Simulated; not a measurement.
Run report: MoSi2, geometry relaxation

MoSi2 (3 atoms in the cell), computed with DFT PBE, scalar-relativistic, plane waves, PAW, no spin polarisation.

The structure derives from an entry of the Crystallography Open Database. It belongs to a series of runs on one base structure; here: atom 1 moved 0.15 A; relaxed back. Figures and captions count atoms from 1; the log counts them from 0 in places.

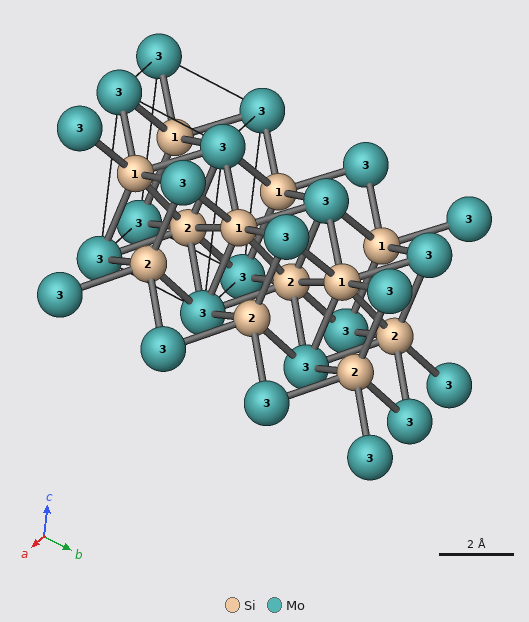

*The starting structure (ball-and-stick view of the reduced cell, repeated 2 × 3 × 1, seen slightly off an axis; atoms are numbered from 1 in the order of the input).*

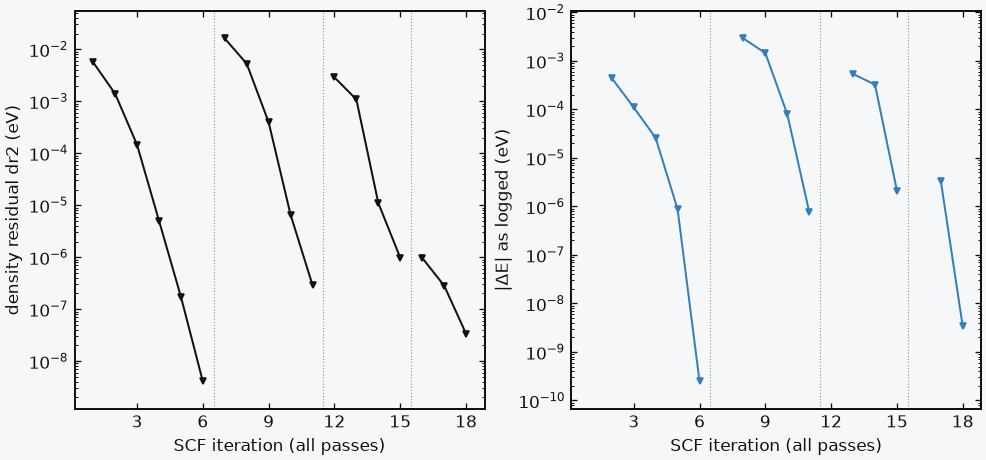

*Convergence of the self-consistent field: density residual dr2 and size of the energy change against the SCF iteration. The dotted lines part the SCF passes of the relaxation: geometry steps, rejected trials and re-solves on a re-selected basis.*

The passes take 6, 5, 4 and 3 iterations.

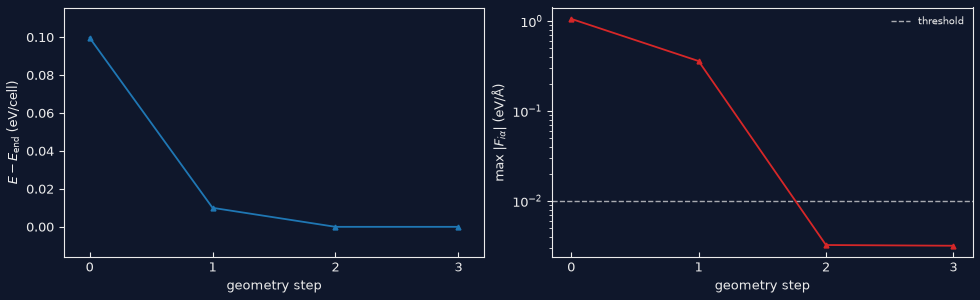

*Progress of the relaxation, step by step (the first geometry is step 0 here and step 1 in the log).*

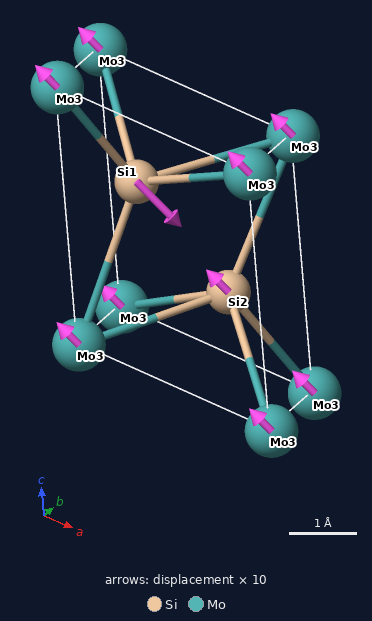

*The starting structure with the displacements as pink arrows, magnified 10 times (ball-and-stick view of the reduced cell, seen slightly off an axis).*

Si1 moves most: 0.100 Å. Largest moves by element: Si 0.100 Å, Mo 0.050 Å. The cell stays as it was. Among the contacts that change: Si1–Mo3 2.487 → 2.619 Å, Si1–Si2 2.574 → 2.640 Å. The space group (tolerance 0.01 Å) goes from P1 (No. 1) to I4/mmm (No. 139). Over 3 geometry steps the energy falls by 99.7 meV per cell of the calculation. Largest force component: 1.1 eV/Å at the start, 0.0032 eV/Å at the end. (Atoms are counted from 1 in the order of the input.)

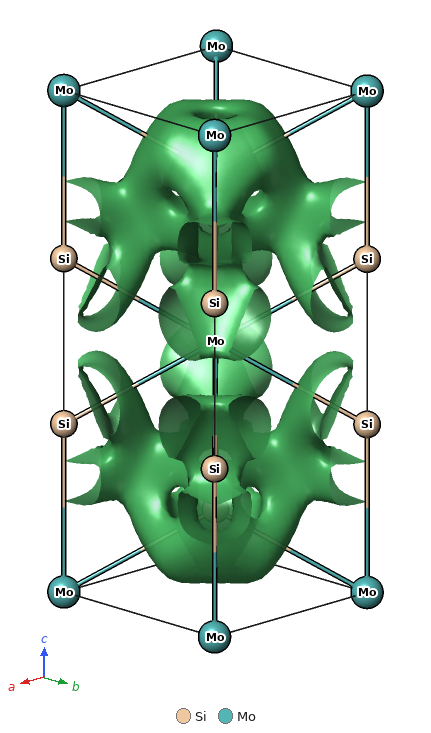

*Isosurface of the electron localisation function at 0.55 (green), seen at an oblique angle. Core shells and regions of very low density are left out. Sticks mark near contacts. The outline is the cell set on symmetry axes.*

The ELF exceeds this value in sheets that run through the cell in two directions, counted in one cell of 6 atoms. Along the contacts the grid gives the following. Si–Mo (2.62 Å): the ELF is about 0.40 at the midpoint. The fields are those of the smooth PAW valence density.

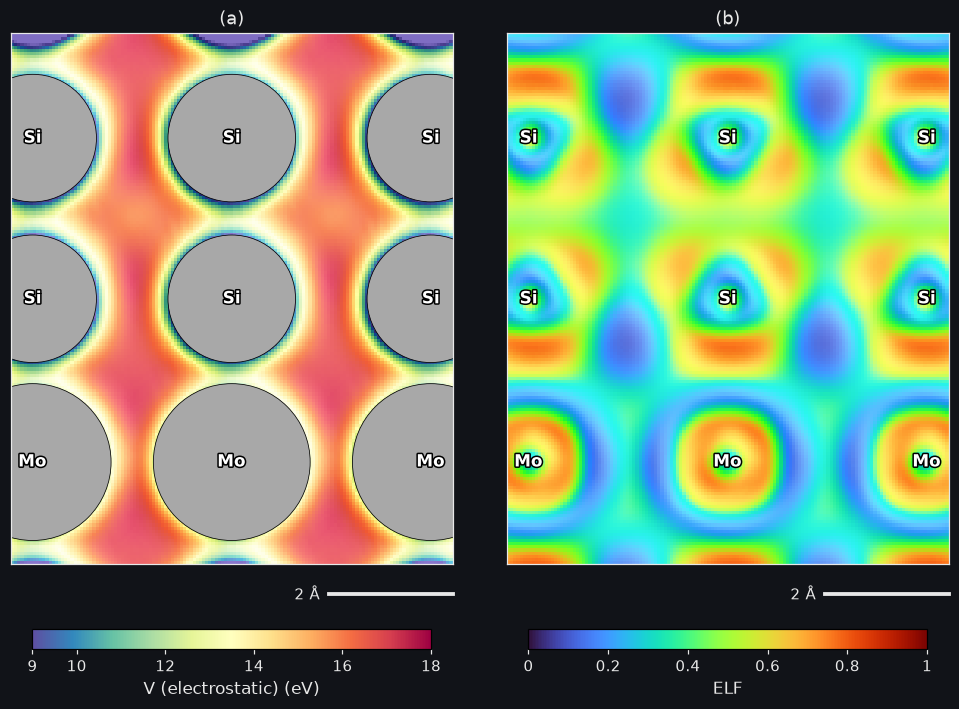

*(a) electrostatic potential (local pseudopotential plus Hartree) felt by an electron; (b) ELF on the (100) plane of the conventional cell. Grey discs, where drawn, cover atomic cores.*

Atoms in the plane: Si and Mo. Si–Mo (2.64 Å): the ELF is about 0.40 at the midpoint. The strong features right at Mo lie inside the PAW spheres (semicore, d or f shells) and say nothing about bonding. Outside the cores the potential energy rises away from the atoms and is highest about 1.6 Å from the nearest atoms; outside the discs it spans about 8 eV, and its zero is arbitrary.

These pictures come from the run below.

**Input**
```yaml
crystal:
  lattice:
    - [-1.6084236828, 1.6084236828, 3.9365100029]
    - [1.6084236828, -1.6084236828, 3.9365100029]
    - [1.6084236828, 1.6084236828, -3.9365100029]
  atoms:
    - { symbol: Si, position: [0.3331869632, 0.3131648369, -0.0345125239] }
    - { symbol: Si, position: [0.6658569487, 0.6758680118, 0.017256262] }
    - { symbol: Mo, position: [0.0009560881, 0.0109671512, 0.017256262] }
basis:
  ecutwfc: 420
kpoints:
  mp_grid: { grid: [14, 14, 14] }
hamiltonian:
  xc: pbe
scf:
  occupations: { method: gaussian, width: 0.15 }
output:
  forces: true
  stress: true
  eigenvalues: true
  write_density: true
  write_potential: true
  elf: true
  volumetric_format: npy
relax:
  adjacent_minimum: "off"
  f_tol: 0.01
  max_steps: 80
```

Launched with:
```bash
dft run input.yaml --threads 1 --pin off --max-ram 2560MiB --backend cpu --events-out ev --progress --plain --runs-dir out
```

**Log**
```
Warning: output.stress: scf.convergence.dr2_threshold = 1e-7 eV (the SCF's general default) is looser than the 3e-10 eV advised for a printed stress (1e-10 eV for each atom of the cell: 3). What an SCF threshold leaves in a stress goes as its square root, and in the free energy as the threshold itself, and one threshold admits the most on a small cell: of the crystals measured, under no hybrid functional and no lock of the moments, on runs that ended without the residual-converged pass, on stresses that held no estimate of that error, the worst erred by over 100 MPa in a component at 1e-7 eV an atom and by under 5 at 1e-10. Every solve of this run answers to scf.convergence.dr2_threshold, and the tensor of one is reported: a single SCF on the reported geometry and on this run's grids (its basis.xc_grid and basis.ecutrho_ratio typed), with scf.convergence.dr2_threshold at 3e-10 eV or tighter, prints it and tightens no other solve. Else set scf.convergence.dr2_threshold to 3e-10 eV or tighter. The threshold is an SCF's pass mark: one that does not reach it within its budget of iterations ends unconverged, or closes short of it on a stop that the run arms, and scf.convergence.dr2_threshold's page says what that costs each kind of run
Engine: dft, x86_64-unknown-linux-gnu
Pseudopotentials: kind: paw
Pseudopotential: Si, paw, valence charge 4, recommended cutoff 420 eV (normal), Si.paw
Pseudopotential: Mo, paw, valence charge 14, recommended cutoff 420 eV (normal), Mo.paw
Functional definition: PBE
  parameter kappa = 0.804
  parameter beta = 0.06672455060314922
  exchange = pbe_x(kappa = kappa, mu = beta*pi^2/3)
  correlation = pbe_c(beta = beta)
Crystal: 3 atoms, lattice volume = 40.735 Å³
Basis set: ecut = 420 eV, 793 PW (Γ), exchange–correlation on 64×64×64 points (8 copies of the dense FFT grid, shifted against one another)
Bands: 15, of which v1, the nominal top of the filled ones, is band 11 counted from 1 (10 counted from 0)
Symmetry: 1 space group operations
Space group: P1 (ITA 1), of the structure as read, at distance tolerance 3.4e-5 Å
k-points: 1376 of 2744 (time reversal used)
Non-local potential: Si, projectors of the file, l = 0: 2, l = 1: 2, l = 2: 2
Non-local potential: Mo, projectors of the file, l = 0: 3, l = 1: 2, l = 2: 2, l = 3: 1
PAW form: soft (Blöchl's): semilocal exchange-correlation on the pseudo side does not see the compensation charge
PAW one-centre angular grid: Si, 110 points (default); XC on 64 Gauss nodes
PAW one-centre angular grid: Mo, 590 points (default); XC on 64 Gauss nodes
Initial density: superposition of atomic densities (neutral atoms: chi_scale 0, normalization atom), corrected by the library's trained network
Initial wavefunctions: pseudopotential atomic-orbital guess
Functional: x = pbe(κ = 0.804, μ = 0.2195149727645171), c = pbe(β = 0.06672455060314922)
SCF iter   1: F=—  HF=-6229.027332 eV  |F-HF|=—  |Δ(HF+E_count)|=         —  Δρ=3.98e-3  dr2=5.60e-3  ethr=1.77e-3  ⟨swp⟩=5.0  Hψ=115746  notcnv=0
preconditioner: auto → Kerker (q_TF=auto, 2.462 Å⁻¹)  [metal: Δε(μ)=0.007 eV  Ē_g=7.655 eV  σ=0.150 eV  W_gap=0.03  n_scr=10 (ndim 8)  ℏωp=21.8 eV  f_vac=0.000  D(μ)=0.24/eV (n_scr^D=0)]
SCF iter   2: F=—  HF=-6229.026891 eV  |F-HF|=—  |Δ(HF+E_count)|=   4.41e-4  Δρ=2.11e-3  dr2=1.40e-3  ethr=2.55e-5  ⟨swp⟩=1.3  Hψ=32466  notcnv=0
SCF iter   3: F=—  HF=-6229.026781 eV  |F-HF|=—  |Δ(HF+E_count)|=   1.10e-4  Δρ=4.78e-4  dr2=1.46e-4  ethr=6.36e-6  ⟨swp⟩=2.1  Hψ=34592  notcnv=0
SCF iter   4: F=—  HF=-6229.026755 eV  |F-HF|=—  |Δ(HF+E_count)|=   2.58e-5  Δρ=1.22e-4  dr2=5.06e-6  ethr=6.62e-7  ⟨swp⟩=2.5  Hψ=28234  notcnv=0
iter 5 did not close the SCF: its close was put off for the readings that it lacked (scf_convergence_deferred on its scf_iter line)
SCF iter   5: F=-6229.026754 eV  HF=-6229.026754 eV  |F-HF|=6.60e-8  |Δ(HF+E_count)|=   8.76e-7  Δρ=2.16e-5  dr2=1.74e-7  ethr=2.30e-8  ⟨swp⟩=2.1  Hψ=28910  notcnv=0
SCF iter   6: F=-6229.026754 eV  HF=-6229.026754 eV  |F-HF|=4.44e-10  |Δ(HF+E_count)|=  2.47e-10  Δρ=3.76e-6  dr2=4.07e-9  ethr=7.93e-10  ⟨swp⟩=6.0  Hψ=122762  notcnv=0
SCF 1 converged in 6 iterations: F = -6229.026754 eV  dr2 = 4.07e-9
  greatest PAW one-centre occupation: 0.998 electrons in one spin orbital (limit 2), on the Mo atom at site 2 (counted from 0), in its partial waves of l = 0
relax step   1: F+E_penalty+E_count = -6229.02675387 eV  Δ(F+E_penalty+E_count) = +0.000e0 eV  max|allowed force component| = 1.066e0 eV/Å  Δτ_max = 0.0000 Å  (6 SCF iters, dr2 threshold 2.50e-6 eV, accepted)
Initial density: handed on by an earlier stage of this run
Initial wavefunctions: those handed on with the density
iter 1 solved again at ethr=7.16e-5 eV; its pass at ethr=3.10e-3 eV (dr2=1.58e-2 eV) is discarded
SCF iter   1: F=—  HF=-6229.120869 eV  |F-HF|=—  |Δ(HF+E_count)|=         —  Δρ=5.86e-3  dr2=1.61e-2  ethr=7.16e-5  ⟨swp⟩=1.0  Hψ=99533  notcnv=0
preconditioner: auto → Kerker (q_TF=auto, 2.462 Å⁻¹)  [metal: Δε(μ)=0.073 eV  Ē_g=7.650 eV  σ=0.150 eV  W_gap=0.27  n_scr=10 (ndim 8)  ℏωp=21.8 eV  f_vac=0.000  D(μ)=0.26/eV (n_scr^D=0)]
SCF iter   2: F=—  HF=-6229.117979 eV  |F-HF|=—  |Δ(HF+E_count)|=   2.89e-3  Δρ=3.41e-3  dr2=5.27e-3  ethr=7.16e-5  ⟨swp⟩=1.0  Hψ=20640  notcnv=0
SCF iter   3: F=—  HF=-6229.116529 eV  |F-HF|=—  |Δ(HF+E_count)|=   1.45e-3  Δρ=7.48e-4  dr2=3.95e-4  ethr=2.40e-5  ⟨swp⟩=2.2  Hψ=29033  notcnv=0
SCF iter   4: F=—  HF=-6229.116450 eV  |F-HF|=—  |Δ(HF+E_count)|=   7.98e-5  Δρ=1.64e-4  dr2=6.55e-6  ethr=3.23e-7  ⟨swp⟩=9.6  Hψ=172259  notcnv=0
SCF iter   5: F=-6229.116449 eV  HF=-6229.116449 eV  |F-HF|=1.47e-7  |Δ(HF+E_count)|=   7.69e-7  Δρ=2.45e-5  dr2=2.91e-7  ethr=2.98e-8  ⟨swp⟩=9.9  Hψ=157949  notcnv=0
SCF 2 converged in 5 iterations: F = -6229.116449 eV  dr2 = 2.91e-7
  Residual-converged pass: ⟨swp⟩=1.0  Hψ=26196  notcnv=0  max |occ|·‖R‖ = 7.1e-9 eV (tolerance 1.0e-8 eV)  dr2=2.91e-7  dr2_onsite=6.32e-9  max |Δocc| = 3.9e-10
relax step   2: F+E_penalty+E_count = -6229.11644874 eV  Δ(F+E_penalty+E_count) = -8.969e-2 eV  max|allowed force component| = 3.615e-1 eV/Å  Δτ_max = 0.0675 Å  (5 SCF iters, dr2 threshold 7.11e-5 eV, accepted)
SCF iter   1: F=—  HF=-6229.127339 eV  |F-HF|=—  |Δ(HF+E_count)|=         —  Δρ=2.68e-3  dr2=2.88e-3  ethr=1.79e-4  ⟨swp⟩=2.3  Hψ=58314  notcnv=0
preconditioner: auto → Kerker (q_TF=auto, 2.462 Å⁻¹)  [metal: Δε(μ)=0.110 eV  Ē_g=7.645 eV  σ=0.150 eV  W_gap=0.39  n_scr=10 (ndim 8)  ℏωp=21.8 eV  f_vac=0.000  D(μ)=0.26/eV (n_scr^D=0)]
SCF iter   2: F=—  HF=-6229.126801 eV  |F-HF|=—  |Δ(HF+E_count)|=   5.38e-4  Δρ=1.61e-3  dr2=1.08e-3  ethr=1.31e-5  ⟨swp⟩=1.0  Hψ=31650  notcnv=0
SCF iter   3: F=—  HF=-6229.126478 eV  |F-HF|=—  |Δ(HF+E_count)|=   3.23e-4  Δρ=1.50e-4  dr2=1.10e-5  ethr=4.89e-6  ⟨swp⟩=2.1  Hψ=29095  notcnv=0
SCF iter   4: F=-6229.126476 eV  HF=-6229.126476 eV  |F-HF|=3.25e-7  |Δ(HF+E_count)|=   2.10e-6  Δρ=6.03e-5  dr2=9.75e-7  ethr=3.71e-8  ⟨swp⟩=10.9  Hψ=181511  notcnv=0
SCF 3 converged in 4 iterations: F = -6229.126476 eV  dr2 = 9.75e-7
  Residual-converged pass: ⟨swp⟩=1.0  Hψ=26190  notcnv=0  max |occ|·‖R‖ = 7.1e-9 eV (tolerance 1.0e-8 eV)  dr2=9.75e-7  dr2_onsite=1.15e-7  max |Δocc| = 5.0e-12
relax step   3: F+E_penalty+E_count = -6229.12647571 eV  Δ(F+E_penalty+E_count) = -1.003e-2 eV  max|allowed force component| = 3.241e-3 eV/Å  Δτ_max = 0.0334 Å  (4 SCF iters, dr2 threshold 8.17e-6 eV, accepted)
iter 1 solved again at ethr=4.40e-9 eV; its pass at ethr=3.10e-3 eV (dr2=9.68e-7 eV) is discarded
SCF iter   1: F=—  HF=-6229.126473 eV  |F-HF|=—  |Δ(HF+E_count)|=         —  Δρ=6.03e-5  dr2=9.68e-7  ethr=4.40e-9  ⟨swp⟩=1.0  Hψ=74307  notcnv=0
preconditioner: auto → Kerker (q_TF=auto, 2.462 Å⁻¹)  [metal: Δε(μ)=0.120 eV  Ē_g=7.644 eV  σ=0.150 eV  W_gap=0.42  n_scr=10 (ndim 8)  ℏωp=21.8 eV  f_vac=0.000  D(μ)=0.26/eV (n_scr^D=0)]
SCF iter   2: F=—  HF=-6229.126476 eV  |F-HF|=—  |Δ(HF+E_count)|=   3.35e-6  Δρ=3.47e-5  dr2=2.84e-7  ethr=4.40e-9  ⟨swp⟩=1.0  Hψ=20699  notcnv=0
SCF iter   3: F=-6229.126476 eV  HF=-6229.126476 eV  |F-HF|=1.58e-8  |Δ(HF+E_count)|=   3.35e-9  Δρ=9.28e-6  dr2=3.37e-8  ethr=4.55e-10  ⟨swp⟩=7.2  Hψ=110664  notcnv=0
SCF 4 converged in 3 iterations: F = -6229.126476 eV  dr2 = 3.37e-8
relax step   4: F+E_penalty+E_count = -6229.12647594 eV  Δ(F+E_penalty+E_count) = -2.298e-7 eV  max|allowed force component| = 3.182e-3 eV/Å  Δτ_max = 0.0000 Å  (3 SCF iters, accepted)
SCF converged after 3 iterations
Free energy (F): -6229.126476 eV
Harris-Foulkes:  -6229.126476 eV  (|F-HF|=1.58e-8)
Internal energy: -6229.123502 eV  (E = F + TS)
E sigma→0 (E₀):  -6229.124989 eV
Entropy (-TS):   -0.002974 eV (-0.991 meV/atom)
Fermi energy:    15.744021 eV
--- Per-component energies (eV) ---
  E_band       = -51.139499
  E_kinetic    = 530.215121
  E_local      = -1158.048454  (includes V_loc(G=0)·N_el)
  E_nonlocal   = 192.520830
  E_hartree    = 430.673929
  E_xc         = -298.079443
  E_vxc        = -328.300181  (∫ρ·V_xc dr)
  E_paw        = -4226.712136  (= ΣΔE_a)
  E_vpaw       = -148.869840  (= ΣTr[D̂ρ^β])
  E_aug_tail   = 0.000040  (compensation charges beyond the density's cutoff)
  E_ewald      = -1699.693389
  E_smearing   = -0.002974  (= −TS)
  E_closure    = 0.000000  (closes the sum)
  Σ components = -6229.126476   (vs F -6229.126476, Δ=0.00e0)
--- Forces (eV/Å), atoms counted from 1 ---
  atom   1  Si     0.00318445     0.00107837    -0.00062417
  atom   2  Si    -0.00126018    -0.00047972     0.00026146
  atom   3  Mo    -0.00191814    -0.00059681     0.00035751
  max |Σ_I F_I| component: 6.12e-6 eV/Å
--- Stress (GPa, compression-positive) ---
        0.012518       0.000026      -0.002572
        0.000026       0.012572      -0.000903
       -0.002571      -0.000903       0.013524
  P = ⅓ Tr σ = 0.0129 GPa (0.129 kbar)
--- Band table (eV; the first three rows and the last of 1376) ---
  k-point 0: bands = ["-44.9912", "-19.1319", "-19.0617", "-19.0617", "2.4220", "9.4370", "12.3204", "12.7535", "13.1597", "13.1597", "16.0995", "18.8180", "18.9888", "19.2139", "19.2139"]
  k-point 1: bands = ["-44.9895", "-19.1296", "-19.0736", "-19.0719", "2.5782", "9.5752", "11.7996", "12.7737", "12.7946", "13.7346", "15.5202", "18.3476", "19.0370", "19.2398", "19.2874"]
  k-point 2: bands = ["-44.9848", "-19.1230", "-19.1059", "-19.1004", "3.0352", "9.9372", "11.1669", "11.9272", "12.9268", "14.2983", "14.3484", "17.9028", "19.0197", "19.4293", "19.4589"]
  k-point 1375: bands = ["-44.9907", "-19.1545", "-19.0633", "-19.0633", "4.2950", "5.7108", "12.2877", "13.5938", "15.1748", "15.1748", "15.2606", "15.2606", "16.2301", "20.4363", "20.7307"]
--- Relaxed structure (4 steps of the walk, 4 accepted, 0 SCFs on fresh bases) ---
  F+E_penalty+E_count = -6229.12647594 eV   max|allowed force component| = 3.182e-3 eV/Å
  atoms:
    - { symbol: Si, position: [0.3350810166637186, 0.33502433875090704, -0.00011536960064909872] }
    - { symbol: Si, position: [0.6649079878456089, 0.6649354066371871, 5.965952932363708e-5] }
    - { symbol: Mo, position: [1.0995490672590538e-5, 4.025451190586009e-5, 5.571017132546315e-5] }
```

**Trajectory as extended XYZ (Å, eV, eV/Å), 4 frames, from step=1 to step=4**
```
3
Lattice="-1.6084 1.6084 3.9365 1.6084 -1.6084 3.9365 1.6084 1.6084 -3.9365" Properties=species:S:1:pos:R:3:forces:R:3 step=1 energy=-6229.02675
Si   -0.0877   -0.0233    2.6802    1.0662   0.3027  -0.8623
Si    0.0439    0.0117    5.2138   -0.3405  -0.0956   0.3342
Mo    0.0439    0.0117   -0.0210   -0.7257  -0.2071   0.5282
3
Lattice="-1.6084 1.6084 3.9365 1.6084 -1.6084 3.9365 1.6084 1.6084 -3.9365" Properties=species:S:1:pos:R:3:forces:R:3 step=2 energy=-6229.11645
Si   -0.0315   -0.0094    2.6457    0.3615   0.1088  -0.1457
Si    0.0164    0.0049    5.2311   -0.1448  -0.0438   0.0573
Mo    0.0151    0.0045   -0.0038   -0.2167  -0.0650   0.0883
3
Lattice="-1.6084 1.6084 3.9365 1.6084 -1.6084 3.9365 1.6084 1.6084 -3.9365" Properties=species:S:1:pos:R:3:forces:R:3 step=3 energy=-6229.12648
Si   -0.0003   -0.0001    2.6383    0.0033   0.0011  -0.0006
Si    0.0001    0.0001    5.2347   -0.0012  -0.0005   0.0002
Mo    0.0001    0.0000    0.0000   -0.0020  -0.0006   0.0004
3
Lattice="-1.6084 1.6084 3.9365 1.6084 -1.6084 3.9365 1.6084 1.6084 -3.9365" Properties=species:S:1:pos:R:3:forces:R:3 step=4 energy=-6229.12648
Si   -0.0003   -0.0001    2.6383    0.0032   0.0011  -0.0006
Si    0.0001    0.0001    5.2347   -0.0013  -0.0005   0.0003
Mo    0.0001    0.0000    0.0000   -0.0019  -0.0006   0.0004
```

**Key numbers**

- outcome: converged
- space group (tolerance 0.01 Å): P1 (1) → I4/mmm (139)
- electrons treated: 22
- free energy: −6229.1265 eV
- Fermi energy: 15.744 eV
- gap on the k-point mesh: none (metallic)
- pressure: 0.01 GPa
- final volume: 40.74 Å³
- largest force (length of the vector) at the end: 0.003 eV/Å
- final cell: a = 4.546 Å, b = 4.546 Å, c = 4.546 Å, α = 138.56°, β = 138.56°, γ = 60.04°
- hardware: 1 thread of Intel Xeon (Sapphire Rapids), 32 GiB of memory available, shared host
- wall time: 4.5 min
- peak memory: 1.3 GiB

**Remarks**

The program warns: the SCF threshold is looser than advised for the printed stress.
